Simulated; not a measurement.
**Energy of C along a shift of atoms along one path**

System: C (P6₃/mmc, 4 atoms in the cell).
Method: DFT PBE, scalar-relativistic, plane waves, PAW, PAW set soft_1, no spin polarisation.

The 7 runs differ only in the geometry, by a shift of atoms along one path in a fixed cell. The shift s is measured from run 4: C3 moves along the Cartesian direction (0.00, 0.00, −1.00), and C1, C2 and C4 with it in fixed proportion. The structure derives from an entry of the Crystallography Open Database.

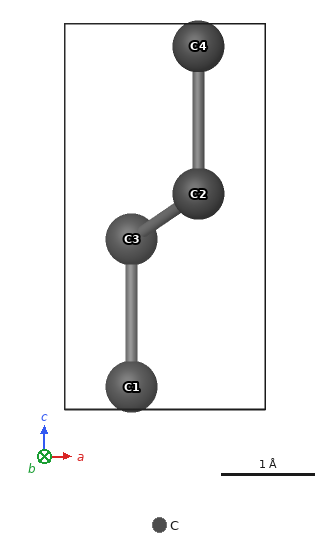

Figure 1. The structure of run 4 (ball-and-stick view of the cell of the calculation, along the b axis; atoms are numbered from 1 in the order of the input).

## Input of run 4
```yaml
crystal:
  lattice:
    - [2.5116408682, 0.0, 0.0]
    - [-1.2558204341, 2.175144797, 0.0]
    - [0.0, 0.0, 4.1802948982]
  atoms:
    - { symbol: C, position: [0.3333333333, 0.6666666667, 0.0591431437] }
    - { symbol: C, position: [0.6666666667, 0.3333333333, 0.5591431437] }
    - { symbol: C, position: [0.3333333333, 0.6666666667, 0.4408568563] }
    - { symbol: C, position: [0.6666666667, 0.3333333333, 0.9408568563] }
basis:
  ecutwfc: 520.0
kpoints:
  mp_grid: { grid: [12, 12, 6] }
hamiltonian:
  xc: pbe
  pseudopotentials: { kind: paw, paw: { folder: soft_1 } }
scf:
  occupations: { method: gaussian, width: 0.05 }
output:
  forces: true
  stress: true
  eigenvalues: true
```

Command:
```bash
dft run input.yaml --threads 1 --pin off --max-ram 2048MiB --backend cpu --events-out ev --progress --plain --runs-dir out
```

Run 3 differs from it as follows:
```diff
-    - { symbol: C, position: [0.3333333333, 0.6666666667, 0.0591431437] }
-    - { symbol: C, position: [0.6666666667, 0.3333333333, 0.5591431437] }
-    - { symbol: C, position: [0.3333333333, 0.6666666667, 0.4408568563] }
-    - { symbol: C, position: [0.6666666667, 0.3333333333, 0.9408568563] }
+    - { symbol: C, position: [0.3333333333, 0.6666666667, 0.0555548801] }
+    - { symbol: C, position: [0.6666666667, 0.3333333333, 0.5555548801] }
+    - { symbol: C, position: [0.3333333333, 0.6666666667, 0.4444451199] }
+    - { symbol: C, position: [0.6666666667, 0.3333333333, 0.9444451199] }
```

## Results, with one run withheld

```csv
run,shift s of C3 (Å),"free energy per atom, from the lowest run given (meV)",pressure (GPa),gap on the mesh (eV),force along the path (eV/Å)
1,−0.0450,101.30,5.75,1.98,13.297
2,−0.0300,56.21,3.72,2.90,10.671
3,−0.0150,?,?,?,?
4,0.0000,0.00,0.76,3.69,4.009
5,0.0300,0.57,−0.19,2.71,−4.455
6,0.0450,26.30,0.30,2.05,−9.337
7,0.0600,71.13,1.56,1.37,−14.642
```

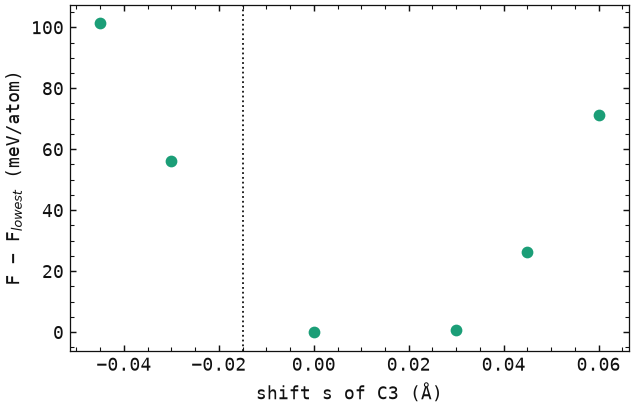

Figure 2. Free energy per atom of the runs given; the dotted line marks run 3.

What should run 3 give?

A cubic polynomial in the coordinate, fitted to the 6 runs given, misses them by at most 0.04 meV per atom. With x = s − 0.0100, it reads F = −6.7443 − 346.33 x + 33961 x² + 82439 x³ (meV per atom). At run 3 it gives 21.85 meV per atom, and the run itself gives 21.86. The slope of the fit gives a force −dF/ds of 7.559 eV/Å along the path (summed over the atoms that move), and the printed forces give 7.571 eV/Å. The fit has its minimum at s = 0.0150 Å. The gap on the mesh lies between 1.37 eV (run 7) and 3.69 eV (run 4); run 3 has 3.53 eV. These are gaps of this functional on this mesh, which can miss the band edges; they aren't the measured gap.

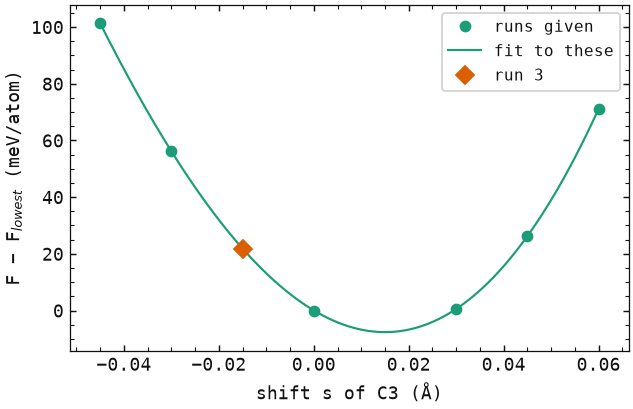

Figure 3. The fit and the withheld run.

## Output, shortened to warnings, some set-up lines, iterations and results (run 3)
```
Basis set: ecut = 520 eV, 627 PW (Γ), exchange–correlation on 40×40×64 points (8 copies of the dense FFT grid, shifted against one another)
Symmetry: 24 space group operations
k-points: 76 of 864
Initial density: superposition of atomic densities (chi_scale 0.1, normalization cell)
[...]
SCF iter   1: F=—  HF=-1004.132690 eV  |F-HF|=—  |Δ(HF+E_count)|=         —  Δρ=1.38e-1  dr2=3.08e0  ethr=3.10e-3  ⟨swp⟩=5.2  Hψ=4875  notcnv=0
SCF iter   2: F=—  HF=-1003.146451 eV  |F-HF|=—  |Δ(HF+E_count)|=   9.86e-1  Δρ=5.75e-2  dr2=4.90e-1  ethr=3.10e-3  ⟨swp⟩=2.1  Hψ=2369  notcnv=0
SCF iter   3: F=—  HF=-1003.019090 eV  |F-HF|=—  |Δ(HF+E_count)|=   1.27e-1  Δρ=4.87e-3  dr2=1.89e-3  ethr=3.06e-3  ⟨swp⟩=2.9  Hψ=1814  notcnv=0
SCF iter   4: F=—  HF=-1003.020128 eV  |F-HF|=—  |Δ(HF+E_count)|=   1.04e-3  Δρ=2.84e-4  dr2=6.55e-6  ethr=1.18e-5  ⟨swp⟩=2.3  Hψ=1515  notcnv=0
SCF iter   5: F=—  HF=-1003.020099 eV  |F-HF|=—  |Δ(HF+E_count)|=   2.92e-5  Δρ=3.10e-5  dr2=7.31e-8  ethr=4.09e-8  ⟨swp⟩=2.1  Hψ=1481  notcnv=0
SCF iter   6: F=-1003.020099 eV  HF=-1003.020099 eV  |F-HF|=4.07e-10  |Δ(HF+E_count)|=   1.43e-7  Δρ=3.83e-6  dr2=2.26e-9  ethr=4.57e-10  ⟨swp⟩=2.7  Hψ=3665  notcnv=0
SCF 1 converged in 6 iterations: F = -1003.020099 eV  dr2 = 2.26e-9
SCF converged after 6 iterations
Free energy (F): -1003.020099 eV
Harris-Foulkes:  -1003.020099 eV  (|F-HF|=4.07e-10)
Internal energy: -1003.020099 eV  (E = F + TS)
E sigma→0 (E₀):  -1003.020099 eV
Fermi energy:    15.834024 eV
--- Per-component energies (eV) ---
  E_band       = 68.321600
  E_kinetic    = 358.936885
  E_local      = -225.228000  (includes V_loc(G=0)·N_el)
  E_nonlocal   = 91.921674
  E_hartree    = 54.453479
  E_xc         = -190.699748
  E_vxc        = -235.507146  (∫ρ·V_xc dr)
  E_paw        = -399.820288  (= ΣΔE_a)
  E_vpaw       = -30.708613  (= ΣTr[D̂ρ^β])
  E_aug_tail   = 0.000008  (compensation charges beyond the density's cutoff)
  E_ewald      = -692.584110
  E_smearing   = -0.000000  (= −TS)
  E_closure    = -0.000000  (closes the sum)
  Σ components = -1003.020099   (vs F -1003.020099, Δ=0.00e0)
--- Forces (eV/Å), atoms counted from 1 ---
  atom   1  C     -0.00000000    -0.00000000     1.89284345
  atom   2  C     -0.00000000     0.00000000     1.89284345
  atom   3  C      0.00000000    -0.00000000    -1.89284345
  atom   4  C      0.00000000     0.00000000    -1.89284345
  max |Σ_I F_I| component: 6.66e-16 eV/Å
--- Stress (GPa, compression-positive) ---
        1.566897       0.000000       0.000000
        0.000000       1.566897       0.000000
        0.000000       0.000000       2.951365
  P = ⅓ Tr σ = 2.0284 GPa (20.284 kbar)
```

Run times: 7 timed runs behind this (PBE single point; inputs of 4 atoms) took 3 to 3.9 s of wall time each (median 3.3 s), on one thread of Arm Neoverse N1. The hosts were shared, so the times are rough. The program was a development build.
